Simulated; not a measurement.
## Run report: Sb$_{2}$Os, density-of-states calculation (part 1 of 2)

Sb$_{2}$Os (Pnnm, 6 atoms in the cell), computed with DFT LC-wPBE, scalar-relativistic, plane waves, PAW, no spin polarisation.

The structure derives from an entry of the Crystallography Open Database. Figures and captions count atoms from 1; the log counts them from 0 in places.

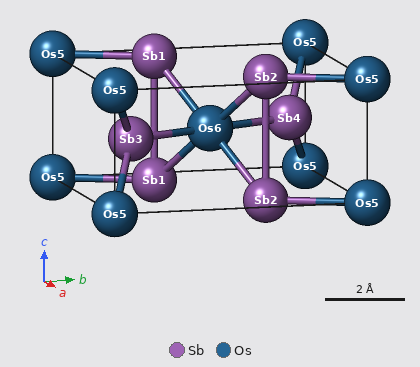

Figure 1. The input geometry (ball-and-stick view of the cell of the calculation, seen slightly off an axis; atoms are numbered from 1 in the order of the input). An atom can appear more than once, as a periodic image. Near neighbours in the periodic cell (some may lie outside the picture): Sb has 3 Os at 2.62 to 2.66 Å and 3 Sb at 2.87 to 3.20 Å; Os has 6 Sb at 2.62 to 2.66 Å.

### Input file
```yaml
crystal:
  lattice:
    - [5.9602736088, 0.0, 0.0]
    - [0.0, 6.6885463421, 0.0]
    - [0.0, 0.0, 3.1960840396]
  atoms:
    - { symbol: Sb, position: [0.1800294005, 0.357877368, 0.0] }
    - { symbol: Sb, position: [0.8199705995, 0.642122632, 0.0] }
    - { symbol: Sb, position: [0.6800294005, 0.142122632, 0.5] }
    - { symbol: Sb, position: [0.3199705995, 0.857877368, 0.5] }
    - { symbol: Os, position: [0.0, 0.0, 0.0] }
    - { symbol: Os, position: [0.5, 0.5, 0.5] }
basis:
  ecutwfc: 420
  ecutrho_ratio: 4
kpoints:
  mp_grid: { grid: [2, 2, 4] }
hamiltonian:
  xc: lc_wpbe
scf:
  occupations: { method: gaussian, width: 0.05 }
  n_extra_bands: 19
output:
  forces: true
  stress: true
  eigenvalues: true
  populations: true
  dos: { projected: true, de: 0.02 }
```

Run as:
```bash
dft run input.yaml --threads 4 --pin off --max-ram 8192MiB --backend cpu --events-out ev --progress --plain --runs-dir out
```

### What the program printed
```
Warning: output.stress: scf.convergence.dr2_threshold = 1e-7 eV (the SCF's general default) is looser than the 6e-10 eV advised for a printed stress (1e-10 eV for each atom of the cell: 6). What an SCF threshold leaves in a stress goes as its square root, and in the free energy as the threshold itself, and one threshold admits the most on a small cell: of the crystals measured, under no hybrid functional and no lock of the moments, on runs that ended without the residual-converged pass, on stresses that held no estimate of that error, the worst erred by over 100 MPa in a component at 1e-7 eV an atom and by under 5 at 1e-10. Set scf.convergence.dr2_threshold to 6e-10 eV or tighter. The threshold is an SCF's pass mark: one that does not reach it within its budget of iterations ends unconverged, or closes short of it on a stop that the run arms, and scf.convergence.dr2_threshold's page says what that costs each kind of run
Warning: output.stress: scf.exx.energy_threshold = 1e-6 eV is looser than the 6e-8 eV advised for a stress under a hybrid functional (1e-8 eV for each atom of the cell: 6). Every SCF of the exchange loop can meet its threshold on dr2 while the loop round them stops early: no threshold on dr2 bounds what that leaves in the stress. Set scf.exx.energy_threshold to 6e-8 eV or tighter. The threshold is the loop's pass mark: a loop that does not reach it within its budget of cycles ends unconverged, and scf.exx.energy_threshold's page has the law
scf.n_extra_bands = 19 over 46 filled bands (N_el = 92.0): the run solves 65 bands
Engine: dft, aarch64-unknown-linux-gnu
Pseudopotentials: kind: paw
Pseudopotential: Sb, paw, valence charge 15, recommended cutoff 420 eV (normal), Sb.paw
Pseudopotential: Os, paw, valence charge 16, recommended cutoff 420 eV (normal), Os.paw
Functional definition: LC-wPBE
  parameter omega = 0.4/bohr
  exchange = pbe_x_sr(omega) + exact_x_lr(omega)
  correlation = pbe_c
Crystal: 6 atoms, lattice volume = 127.414 Å³
Basis set: ecut = 420 eV, 2503 PW (Γ), exchange–correlation on 80×90×48 points (8 copies of the dense FFT grid, shifted against one another)
Bands: 65, of which v1, the nominal top of the filled ones, is band 46 counted from 1 (45 counted from 0)
Symmetry: 8 space group operations
Space group: Pnnm (ITA 58), of the structure as read, at distance tolerance 5.0e-5 Å
k-points: 12 of 16
Non-local potential: Sb, projectors of the file, l = 0: 2, l = 1: 2, l = 2: 2, l = 3: 2
Non-local potential: Os, projectors of the file, l = 0: 3, l = 1: 2, l = 2: 2, l = 3: 1
PAW form: soft (Blöchl's): semilocal exchange-correlation on the pseudo side does not see the compensation charge
PAW frozen core: Sb, regenerated for the run's functional, and the local potential with it (the file was generated under x = pbe(κ = 0.804, μ = 0.2195149727645171), c = pbe(β = 0.06672455060314922))
PAW frozen core: Os, regenerated for the run's functional, and the local potential with it (the file was generated under x = pbe(κ = 0.804, μ = 0.2195149727645171), c = pbe(β = 0.06672455060314922))
PAW one-centre angular grid: Sb, 590 points (default); XC on 64 Gauss nodes
PAW one-centre angular grid: Os, 590 points (default); XC on 64 Gauss nodes
Initial density: superposition of atomic densities (neutral atoms: chi_scale 0, normalization atom), corrected by the library's trained network
Initial wavefunctions: pseudopotential atomic-orbital guess
Functional: x = pbe(κ = 0.804, μ = 0.2195149727645171), c = pbe(β = 0.06672455060314922), warm-up for x = pbe(κ = 0.804, μ = 0.2195149727645171) + 1 (exact − pbe) at long range (ω = 0.7558904498503081 Å⁻¹), c = pbe(β = 0.06672455060314922)
SCF iter   1: F=—  HF=-48706.776214 eV  |F-HF|=—  |Δ(HF+E_count)|=         —  Δρ=2.58e-3  dr2=1.22e-2  ethr=1.77e-3  ⟨swp⟩=12.8  Hψ=3597  notcnv=0
preconditioner: auto → none  [insulator: Δε(μ)=0.367 eV  Ē_g=10.678 eV  σ=0.050 eV  W_gap=1.00  n_scr=38 (ndim 8)  ℏωp=19.7 eV  f_vac=0.000  D(μ)=0.00/eV (n_scr^D=0)]
SCF iter   2: F=—  HF=-48706.775955 eV  |F-HF|=—  |Δ(HF+E_count)|=   2.60e-4  Δρ=1.07e-3  dr2=1.78e-3  ethr=1.32e-5  ⟨swp⟩=4.8  Hψ=1685  notcnv=0  defer=4
iter 3 solved again at ethr=5.44e-8 eV; its pass at ethr=1.93e-6 eV (dr2=5.00e-5 eV) is discarded
SCF iter   3: F=—  HF=-48706.776286 eV  |F-HF|=—  |Δ(HF+E_count)|=   3.31e-4  Δρ=2.48e-4  dr2=4.18e-5  ethr=5.44e-8  ⟨swp⟩=4.0  Hψ=3294  notcnv=0
eigensolver tolerance schedule: the retry pair's looser diagonalisation over-reported the residual by 0.20 of it (diagonalisation noise at 0.20 of the residual, at the tolerance the schedule requests for it); recorded, not acted on — ethr = c·dr2/N_el stays at c = 1.0e-1
SCF iter   4: F=-48706.776307 eV  HF=-48706.776305 eV  |F-HF|=2.40e-6  |Δ(HF+E_count)|=   1.88e-5  Δρ=5.72e-5  dr2=1.66e-6  ethr=4.54e-8  ⟨swp⟩=3.0  Hψ=1730  notcnv=0
SCF 1 stopped early in 4 iterations: F = -48706.776307 eV  dr2 = 1.66e-6
  greatest PAW one-centre occupation: 1.000 electrons in one spin orbital (limit 2), on the Os atom at site 5 (counted from 0), in its partial waves of l = 0
Initial density: handed on by an earlier stage of this run
Initial wavefunctions: those handed on with the density
Functional: x = pbe(κ = 0.804, μ = 0.2195149727645171) + 1 (exact − pbe) at long range (ω = 0.7558904498503081 Å⁻¹), c = pbe(β = 0.06672455060314922)
Exchange kernel: α = 0.0000 at short range, 1.0000 at long range (ω = 0.7559 Å⁻¹), several ranges, Wigner–Seitz truncation, v(0) = 5424.9666 eV·Å³, q-mesh 2×2×4, nearest image of the exchange supercell L = 11.92 Å, pair-density grid 32×36×18, without the augmentation charges, whose exchange is taken in its separable form by FFT convolution over the k-point mesh (sized by the pseudopotential files, none under that of scf.exx.ecutfock_ratio: 2, 40×45×24 at the most), smooth part of the exact exchange by density-matrix convolution
Frozen-core exchange: fock
SCF iter   1: F=—  HF=-48678.391549 eV  |F-HF|=—  |Δ(HF+E_count)|=         —  Δρ=9.50e-3  dr2=9.11e-2  ethr=1.81e-8  ⟨swp⟩=12.2  Hψ=4791  notcnv=0
preconditioner: auto → none  [insulator: Δε(μ)=4.335 eV  Ē_g=17.489 eV  σ=0.050 eV  W_gap=1.00  n_scr=38 (ndim 8)  ℏωp=19.7 eV  f_vac=0.000  D(μ)=0.00/eV (n_scr^D=0)]
SCF iter   2: F=—  HF=-48678.355146 eV  |F-HF|=—  |Δ(HF+E_count)|=   3.64e-2  Δρ=4.20e-3  dr2=1.55e-1  ethr=1.81e-8  ⟨swp⟩=5.0  Hψ=3378  notcnv=0
SCF iter   3: F=—  HF=-48678.352022 eV  |F-HF|=—  |Δ(HF+E_count)|=   3.12e-3  Δρ=1.27e-3  dr2=1.44e-1  ethr=1.81e-8  ⟨swp⟩=5.0  Hψ=2972  notcnv=0
SCF iter   4: F=—  HF=-48678.676496 eV  |F-HF|=—  |Δ(HF+E_count)|=   3.24e-1  Δρ=2.34e-3  dr2=6.90e-2  ethr=1.81e-8  ⟨swp⟩=5.0  Hψ=3107  notcnv=0
SCF iter   5: F=—  HF=-48678.815831 eV  |F-HF|=—  |Δ(HF+E_count)|=   1.39e-1  Δρ=3.58e-3  dr2=4.35e-2  ethr=1.81e-8  ⟨swp⟩=5.2  Hψ=3442  notcnv=0
SCF iter   6: F=—  HF=-48678.830745 eV  |F-HF|=—  |Δ(HF+E_count)|=   1.49e-2  Δρ=1.05e-3  dr2=2.25e-3  ethr=1.81e-8  ⟨swp⟩=5.0  Hψ=3208  notcnv=0
SCF iter   7: F=—  HF=-48678.833357 eV  |F-HF|=—  |Δ(HF+E_count)|=   2.61e-3  Δρ=4.99e-4  dr2=5.81e-4  ethr=1.81e-8  ⟨swp⟩=4.2  Hψ=2330  notcnv=0
SCF iter   8: F=-48678.834349 eV  HF=-48678.834361 eV  |F-HF|=1.17e-5  |Δ(HF+E_count)|=   1.00e-3  Δρ=1.17e-4  dr2=3.48e-5  ethr=1.81e-8  ⟨swp⟩=4.2  Hψ=2383  notcnv=0  defer=1
SCF 2 stopped early in 8 iterations: F = -48678.834349 eV  dr2 = 3.48e-5
  Residual-converged pass: ⟨swp⟩=3.2  Hψ=1642  notcnv=0  max |occ|·‖R‖ = 6.3e-6 eV (tolerance 6.7e-6 eV)  dr2=3.48e-5  dr2_onsite=1.21e-6  max |Δocc| = 0.0e0
hybrid outer 1: dexx = +8.711e-1 eV, tail = 2.47e-3 eV
Exchange kernel: α = 0.0000 at short range, 1.0000 at long range (ω = 0.7559 Å⁻¹), several ranges, Wigner–Seitz truncation, v(0) = 5424.9666 eV·Å³, q-mesh 2×2×4, nearest image of the exchange supercell L = 11.92 Å, pair-density grid 32×36×18, without the augmentation charges, whose exchange is taken in its separable form by FFT convolution over the k-point mesh (sized by the pseudopotential files, none under that of scf.exx.ecutfock_ratio: 2, 40×45×24 at the most), smooth part of the exact exchange by density-matrix convolution
Frozen-core exchange: fock
SCF iter   1: F=—  HF=-48678.844208 eV  |F-HF|=—  |Δ(HF+E_count)|=         —  Δρ=1.18e-4  dr2=3.43e-5  ethr=1.34e-5  ⟨swp⟩=3.6  Hψ=1606  notcnv=0
preconditioner: auto → none  [insulator: Δε(μ)=5.075 eV  Ē_g=17.616 eV  σ=0.050 eV  W_gap=1.00  n_scr=38 (ndim 8)  ℏωp=19.7 eV  f_vac=0.000  D(μ)=0.00/eV (n_scr^D=0)]
SCF iter   2: F=—  HF=-48678.844278 eV  |F-HF|=—  |Δ(HF+E_count)|=   6.96e-5  Δρ=8.36e-5  dr2=1.11e-5  ethr=1.60e-8  ⟨swp⟩=4.1  Hψ=1984  notcnv=0  defer=1
SCF iter   3: F=—  HF=-48678.844292 eV  |F-HF|=—  |Δ(HF+E_count)|=   1.38e-5  Δρ=4.94e-5  dr2=3.13e-6  ethr=5.51e-9  ⟨swp⟩=3.3  Hψ=1547  notcnv=0  defer=2
SCF iter   4: F=—  HF=-48678.844295 eV  |F-HF|=—  |Δ(HF+E_count)|=   3.52e-6  Δρ=1.85e-5  dr2=3.03e-7  ethr=1.56e-9  ⟨swp⟩=3.3  Hψ=1765  notcnv=0  defer=2
SCF iter   5: F=—  HF=-48678.844296 eV  |F-HF|=—  |Δ(HF+E_count)|=   2.99e-7  Δρ=5.13e-6  dr2=4.58e-8  ethr=1.61e-10  ⟨swp⟩=4.0  Hψ=1987  notcnv=0  defer=2
SCF iter   6: F=—  HF=-48678.844296 eV  |F-HF|=—  |Δ(HF+E_count)|=   4.68e-8  Δρ=2.18e-6  dr2=1.32e-8  ethr=2.37e-11  ⟨swp⟩=4.2  Hψ=2038  notcnv=0  defer=3
SCF iter   7: F=—  HF=-48678.844296 eV  |F-HF|=—  |Δ(HF+E_count)|=   7.17e-9  Δρ=9.98e-7  dr2=2.37e-9  ethr=8.81e-12  ⟨swp⟩=3.4  Hψ=1716  notcnv=0  defer=5
SCF iter   8: F=—  HF=-48678.844296 eV  |F-HF|=—  |Δ(HF+E_count)|=   2.98e-9  Δρ=3.97e-7  dr2=4.08e-10  ethr=2.59e-12 (applied; sched 1.07e-12)  ⟨swp⟩=3.4  Hψ=1791  notcnv=0  defer=5
SCF iter   9: F=-48678.844296 eV  HF=-48678.844296 eV  |F-HF|=7.28e-11  |Δ(HF+E_count)|=  8.88e-10  Δρ=2.02e-7  dr2=1.08e-10  ethr=2.01e-12 (applied; sched 1.00e-12)  ⟨swp⟩=3.2  Hψ=1373  notcnv=0
SCF 3 converged in 9 iterations: F = -48678.844296 eV  dr2 = 1.08e-10
  Residual-converged pass: ⟨swp⟩=3.1  Hψ=1549  notcnv=0  max |occ|·‖R‖ = 2.6e-7 eV (tolerance 2.7e-7 eV)  dr2=1.10e-10  dr2_onsite=2.04e-12  max |Δocc| = 0.0e0
hybrid outer 2: dexx = +1.769e-4 eV, tail = 5.46e-6 eV, Δε = 1.40e-2 eV (about 1.68e-3 eV left of the loop's levels), ΔF = 9.68e-3 eV/Å (tail 7.84e-3)
Exchange kernel: α = 0.0000 at short range, 1.0000 at long range (ω = 0.7559 Å⁻¹), several ranges, Wigner–Seitz truncation, v(0) = 5424.9666 eV·Å³, q-mesh 2×2×4, nearest image of the exchange supercell L = 11.92 Å, pair-density grid 32×36×18, without the augmentation charges, whose exchange is taken in its separable form by FFT convolution over the k-point mesh (sized by the pseudopotential files, none under that of scf.exx.ecutfock_ratio: 2, 40×45×24 at the most), smooth part of the exact exchange by density-matrix convolution
Frozen-core exchange: fock
SCF iter   1: F=—  HF=-48678.844320 eV  |F-HF|=—  |Δ(HF+E_count)|=         —  Δρ=5.84e-6  dr2=4.42e-8  ethr=2.97e-8  ⟨swp⟩=4.3  Hψ=1653  notcnv=0
preconditioner: auto → none  [insulator: Δε(μ)=5.079 eV  Ē_g=17.617 eV  σ=0.050 eV  W_gap=1.00  n_scr=38 (ndim 8)  ℏωp=19.7 eV  f_vac=0.000  D(μ)=0.00/eV (n_scr^D=0)]
SCF iter   2: F=—  HF=-48678.844320 eV  |F-HF|=—  |Δ(HF+E_count)|=   1.15e-7  Δρ=4.27e-6  dr2=1.52e-8  ethr=2.39e-11  ⟨swp⟩=4.2  Hψ=1860  notcnv=0  defer=1
SCF iter   3: F=—  HF=-48678.844320 eV  |F-HF|=—  |Δ(HF+E_count)|=   1.02e-8  Δρ=7.32e-7  dr2=5.84e-10  ethr=1.21e-11  ⟨swp⟩=3.4  Hψ=1584  notcnv=0  defer=2
SCF iter   4: F=-48678.844320 eV  HF=-48678.844320 eV  |F-HF|=2.18e-11  |Δ(HF+E_count)|=  5.02e-10  Δρ=2.63e-7  dr2=6.69e-11  ethr=2.25e-12 (applied; sched 1.00e-12)  ⟨swp⟩=3.2  Hψ=1536  notcnv=0
SCF 4 converged in 4 iterations: F = -48678.844320 eV  dr2 = 6.69e-11
  Residual-converged pass: ⟨swp⟩=3.0  Hψ=1790  notcnv=0  max |occ|·‖R‖ = 2.6e-7 eV (tolerance 2.7e-7 eV)  dr2=6.84e-11  dr2_onsite=3.48e-12  max |Δocc| = 0.0e0
```

Cost: the LC-wPBE single point behind this (6 atoms in its input) took 39 s of wall time on 4 threads of Arm Neoverse V2, with a peak memory of 1.7 GiB. The host was shared, and the program was a development build.
